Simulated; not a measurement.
## What a change does: geometry relaxation on LaN

System: LaN (Fm-3m, 2 atoms in the cell).
Method of the first run: DFT, r2SCAN, plane waves, PAW, no spin polarisation.

The structure derives from an entry of the Crystallography Open Database. The geometry comes from this level: PBE. Text and figures count atoms from 1; the logs count them from 0 in places.

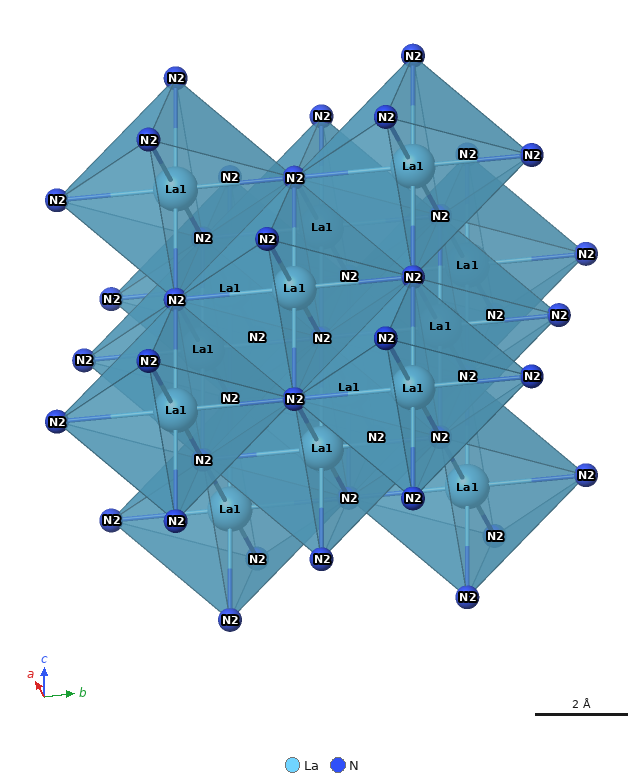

Figure 1. The input geometry (polyhedral view of the cell 4 times as large as that of the calculation, set on its symmetry axes, seen at an oblique angle; polyhedra are completed across the faces of the cell; atoms are numbered from 1 in the order of the input).

### Input, the first run
```yaml
crystal:
  lattice:
    - [0.0, 2.6546196587, 2.6546196587]
    - [2.6546196587, 0.0, 2.6546196587]
    - [2.6546196587, 2.6546196587, 0.0]
  atoms:
    - { symbol: La, position: [0.0, 0.0, 0.0] }
    - { symbol: "N", position: [0.5, 0.5, 0.5] }
kpoints:
  mp_grid: { grid: [8, 8, 8] }
hamiltonian:
  xc: r2scan
scf:
  occupations: { method: fermi_dirac, width: 0.02 }
relax:
  f_tol: 0.005
  cell: {}
```

Launched with:
```bash
dft run input.yaml --threads 2 --pin off --max-ram 2211MiB --backend cpu --events-out ev --progress --plain --runs-dir out
```

Hardware: 2 threads of Arm Neoverse N1, 90 GiB of memory available, shared host.

### Output, shortened to warnings, some set-up lines, iterations and results (the first run)
```
Basis set: ecut = 500 eV, 941 PW (Γ), exchange–correlation on 120×120×120 points (64 copies of the dense FFT grid, shifted against one another)
Symmetry: 48 space group operations
k-points: 29 of 512
Initial density: superposition of atomic densities (neutral atoms: chi_scale 0, normalization atom), corrected by the library's trained network
[...]
SCF iter   1: F=—  HF=-6652.478762 eV  |F-HF|=—  |Δ(HF+E_count)|=         —  Δρ=1.42e-2  dr2=1.29e-1  dr2_τ=7.47e-2  ethr=1.77e-3  ⟨swp⟩=4.1  Hψ=1656  notcnv=0
SCF iter   2: F=—  HF=-6652.551534 eV  |F-HF|=—  |Δ(HF+E_count)|=   7.28e-2  Δρ=1.80e-2  dr2=1.34e-1  dr2_τ=1.93e-2  ethr=8.03e-4  ⟨swp⟩=3.4  Hψ=960  notcnv=0
SCF iter   3: F=—  HF=-6652.527100 eV  |F-HF|=—  |Δ(HF+E_count)|=   2.44e-2  Δρ=3.45e-3  dr2=4.25e-3  dr2_τ=3.00e-4  ethr=8.03e-4  ⟨swp⟩=2.0  Hψ=580  notcnv=0
SCF iter   4: F=—  HF=-6652.526580 eV  |F-HF|=—  |Δ(HF+E_count)|=   5.20e-4  Δρ=1.27e-3  dr2=4.37e-4  dr2_τ=4.56e-5  ethr=2.66e-5  ⟨swp⟩=2.4  Hψ=596  notcnv=0
SCF iter   5: F=—  HF=-6652.526530 eV  |F-HF|=—  |Δ(HF+E_count)|=   4.95e-5  Δρ=1.99e-4  dr2=7.56e-6  dr2_τ=4.34e-7  ethr=2.73e-6  ⟨swp⟩=2.0  Hψ=436  notcnv=0
[... 25 lines ...]
SCF iter   2: F=—  HF=-6652.526607 eV  |F-HF|=—  |Δ(HF+E_count)|=   1.72e-6  Δρ=1.52e-6  dr2=9.02e-11  dr2_τ=1.24e-10  ethr=2.03e-12  ⟨swp⟩=3.1  Hψ=783  notcnv=0
SCF iter   3: F=—  HF=-6652.526607 eV  |F-HF|=—  |Δ(HF+E_count)|=  4.26e-10  Δρ=7.48e-7  dr2=2.71e-10  dr2_τ=2.38e-11  ethr=1.00e-12  ⟨swp⟩=2.1  Hψ=580  notcnv=0  recentre
SCF iter   4: F=-6652.526607 eV  HF=-6652.526607 eV  |F-HF|=1.82e-12  |Δ(HF+E_count)|=  3.82e-11  Δρ=1.17e-7  dr2=8.00e-13  dr2_τ=1.50e-12  ethr=1.00e-12  ⟨swp⟩=4.0  Hψ=1584  …
SCF 4 converged in 4 iterations: F = -6652.526607 eV  dr2 = 8.00e-13
relax step   4: F+E_penalty+E_count = -6652.52660671 eV  Δ(F+E_penalty+E_count) = +1.922e-5 eV  max|allowed force component| = 3.846e-30 eV/Å  Δτ_max = 0.0000 Å  P = -0.003 …
basis re-selected at this cell: Δ(F+E_penalty+E_count) = +1.922e-5 eV, ΔP = -0.000 GPa vs the last step (what re-selecting the basis moved, of the pressure what is left beyond the Pulay correction that the steps carried, after the strain that the cell walked since its last selection, with what the …
SCF converged after 4 iterations
Free energy (F): -6652.526607 eV
Harris-Foulkes:  -6652.526607 eV  (|F-HF|=1.82e-12)
Internal energy: -6652.526589 eV  (E = F + TS)
E sigma→0 (E₀):  -6652.526598 eV
Entropy (-TS):   -0.000017 eV (-0.009 meV/atom)
Fermi energy:    11.707901 eV
--- Per-component energies (eV) ---
  E_band       = -4.425245
  E_kinetic    = 321.280698
  E_local      = -416.702244  (includes V_loc(G=0)·N_el)
  E_nonlocal   = 139.570052
  E_hartree    = 133.240444
  E_xc         = -192.636639
  E_vxc        = -246.014212  (∫ρ·V_xc dr)
  E_paw        = -5566.254346  (= ΣΔE_a)
  E_vpaw       = -82.108723  (= ΣTr[D̂ρ^β])
  E_aug_tail   = 0.000017  (compensation charges beyond the density's cutoff)
  E_vtau       = 13.068283  (kinetic-family band-sum trace: ∫τ·v_τ [+ j·A + Jᵃ·Aᵃ] dr)
  E_ewald      = -1071.063520
  E_core_change = 0.038948  (= ΣΔE_core)
  E_smearing   = -0.000017  (= −TS)
  E_closure    = -0.000000  (closes the sum)
  Σ components = -6652.526607   (vs F -6652.526607, Δ=0.00e0)
--- Forces (eV/Å), atoms counted from 1 ---
  atom   1  La    -0.00000000    -0.00000000     0.00000000
  atom   2  N      0.00000000    -0.00000000    -0.00000000
  max |Σ_I F_I| component: 7.03e-30 eV/Å
--- Stress (GPa, compression-positive) ---
       -0.002520      -0.000000      -0.000000
       -0.000000      -0.002520      -0.000000
       -0.000000      -0.000000      -0.002520
  P = ⅓ Tr σ = -0.0025 GPa (-0.025 kbar)
--- Relaxed structure (3 steps of the walk, 2 accepted, 1 SCFs on fresh bases) ---
  F+E_penalty+E_count = -6652.52660671 eV   max|allowed force component| = 3.846e-30 eV/Å   (the final SCF, on the basis selected at the relaxed cell)
  cell:  # Å, volume = 37.3354 Å³
    - [-7.085751733245429e-34, 2.6527537565911574, 2.6527537565911574]
    - [2.6527537565911574, 2.149610076377826e-34, 2.6527537565911574]
    - [2.6527537565911574, 2.6527537565911574, 1.216520072853822e-33]
  atoms:
    - { symbol: La, position: [9.193077270524248e-48, -9.536743710543846e-48, -9.708576930553644e-48] }
[...]
```

The second run used a changed input.

### The two runs side by side

```csv
quantity,the first run,the second run
outcome,converged,converged
free energy per atom (eV),−3326.2633,−3271.2393
pressure (GPa),0.00,0.00
volume per atom (Å³),18.67,18.10
largest force (eV/Å),0.000,0.000
SCF iterations,27,45
irreducible k-points,29,29
wall time (shared host),9.4 s,7.7 s
```

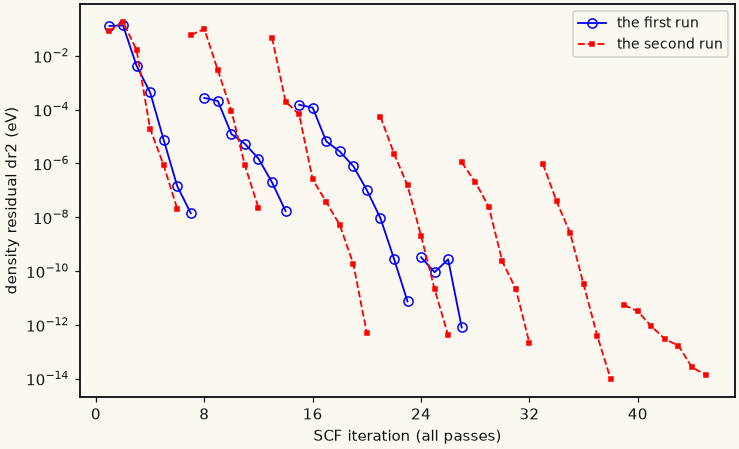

Figure 2. Convergence of the two runs: density residual dr2 against the SCF iteration. A break in a curve parts two SCF passes. The first run takes 27 iterations in all, and the second run takes 45.

What was changed in the input?

The change (lines with − go, lines with + come):
```diff
-  xc: r2scan
+  xc: pbesol
```

The total energies belong to different methods, so their difference says nothing on which is more stable or more accurate. The volume per atom goes from 18.67 to 18.10 Å³. The functional changes from r2SCAN to PBEsol. The SCF takes 45 iterations over all geometry steps against 27. The default cutoff goes from 500 to 420 eV with the change.

### Output, shortened to warnings, some set-up lines, iterations and results (the second run)
```
Basis set: ecut = 420 eV, 725 PW (Γ), exchange–correlation on 54×54×54 points (8 copies of the dense FFT grid, shifted against one another)
Symmetry: 48 space group operations
k-points: 29 of 512
Initial density: superposition of atomic densities (neutral atoms: chi_scale 0, normalization atom), corrected by the library's trained network
[...]
SCF iter   1: F=—  HF=-6542.477987 eV  |F-HF|=—  |Δ(HF+E_count)|=         —  Δρ=1.33e-2  dr2=8.51e-2  ethr=1.77e-3  ⟨swp⟩=4.0  Hψ=1643  notcnv=0
SCF iter   2: F=—  HF=-6542.495604 eV  |F-HF|=—  |Δ(HF+E_count)|=   1.76e-2  Δρ=1.91e-2  dr2=1.82e-1  ethr=5.32e-4  ⟨swp⟩=2.5  Hψ=837  notcnv=0
SCF iter   3: F=—  HF=-6542.465780 eV  |F-HF|=—  |Δ(HF+E_count)|=   2.98e-2  Δρ=5.74e-3  dr2=1.66e-2  ethr=5.32e-4  ⟨swp⟩=2.0  Hψ=557  notcnv=0
SCF iter   4: F=—  HF=-6542.462840 eV  |F-HF|=—  |Δ(HF+E_count)|=   2.94e-3  Δρ=2.99e-4  dr2=1.95e-5  ethr=1.04e-4  ⟨swp⟩=2.1  Hψ=560  notcnv=0
SCF iter   5: F=—  HF=-6542.462835 eV  |F-HF|=—  |Δ(HF+E_count)|=   4.63e-6  Δρ=5.01e-5  dr2=8.51e-7  ethr=1.22e-7  ⟨swp⟩=2.0  Hψ=696  notcnv=0
[... 49 lines ...]
SCF iter   5: F=-6542.478615 eV  HF=-6542.478615 eV  |F-HF|=9.09e-13  |Δ(HF+E_count)|=  1.82e-12  Δρ=3.02e-8  dr2=1.68e-13  ethr=1.00e-12  ⟨swp⟩=1.0  Hψ=348  notcnv=0
SCF iter   6: F=-6542.478615 eV  HF=-6542.478615 eV  |F-HF|=9.09e-13  |Δ(HF+E_count)|=  4.55e-12  Δρ=1.27e-8  dr2=2.62e-14  ethr=1.00e-12  ⟨swp⟩=1.0  Hψ=348  notcnv=0
SCF iter   7: F=-6542.478615 eV  HF=-6542.478615 eV  |F-HF|=1.82e-12  |Δ(HF+E_count)|=  1.82e-12  Δρ=8.59e-9  dr2=1.39e-14  ethr=1.00e-12  ⟨swp⟩=2.2  Hψ=976  notcnv=0
SCF 7 converged in 7 iterations: F = -6542.478615 eV  dr2 = 1.39e-14
relax step   7: F+E_penalty+E_count = -6542.47861487 eV  Δ(F+E_penalty+E_count) = -9.095e-13 eV  max|allowed force component| = 2.156e-29 eV/Å  Δτ_max = 0.0000 Å  P = -0.003 …
basis re-selected at this cell: Δ(F+E_penalty+E_count) = -9.095e-13 eV, ΔP = -0.001 GPa vs the last step (what re-selecting the basis moved, of the pressure what is left beyond the Pulay correction that the steps carried, after the strain that the cell walked since its last selection, with what the …
SCF converged after 7 iterations
Free energy (F): -6542.478615 eV
Harris-Foulkes:  -6542.478615 eV  (|F-HF|=1.82e-12)
Internal energy: -6542.478372 eV  (E = F + TS)
E sigma→0 (E₀):  -6542.478493 eV
Entropy (-TS):   -0.000243 eV (-0.122 meV/atom)
Fermi energy:    11.930631 eV
--- Per-component energies (eV) ---
  E_band       = 9.331892
  E_kinetic    = 321.239533
  E_local      = -404.145472  (includes V_loc(G=0)·N_el)
  E_nonlocal   = 143.431961
  E_hartree    = 128.512172
  E_xc         = -198.577625
  E_vxc        = -224.132058  (∫ρ·V_xc dr)
  E_paw        = -5451.064084  (= ΣΔE_a)
  E_vpaw       = -84.086500  (= ΣTr[D̂ρ^β])
  E_aug_tail   = 0.000086  (compensation charges beyond the density's cutoff)
  E_ewald      = -1082.072552
  E_core_change = 0.197608  (= ΣΔE_core)
  E_smearing   = -0.000243  (= −TS)
  E_closure    = 0.000000  (closes the sum)
  Σ components = -6542.478615   (vs F -6542.478615, Δ=0.00e0)
--- Forces (eV/Å), atoms counted from 1 ---
  atom   1  La    -0.00000000     0.00000000     0.00000000
  atom   2  N      0.00000000    -0.00000000    -0.00000000
  max |Σ_I F_I| component: 3.68e-29 eV/Å
--- Stress (GPa, compression-positive) ---
       -0.002541      -0.000000      -0.000000
       -0.000000      -0.002541      -0.000000
       -0.000000       0.000000      -0.002541
  P = ⅓ Tr σ = -0.0025 GPa (-0.025 kbar)
--- Relaxed structure (5 steps of the walk, 4 accepted, 2 SCFs on fresh bases) ---
  F+E_penalty+E_count = -6542.47861487 eV   max|allowed force component| = 2.156e-29 eV/Å   (the final SCF, on the basis selected at the relaxed cell)
  cell:  # Å, volume = 36.2074 Å³
    - [-9.171669660149794e-34, 2.6257645771875713, 2.6257645771875713]
    - [2.6257645771875713, 4.331066228898983e-34, 2.6257645771875713]
    - [2.6257645771875713, 2.6257645771875713, -2.802454618092575e-34]
  atoms:
    - { symbol: La, position: [1.2286075230700626e-47, -1.2457908450710426e-47, -1.7097405390974998e-47] }
    - { symbol: N, position: [0.49999999999999994, 0.49999999999999994, 0.49999999999999994] }
```
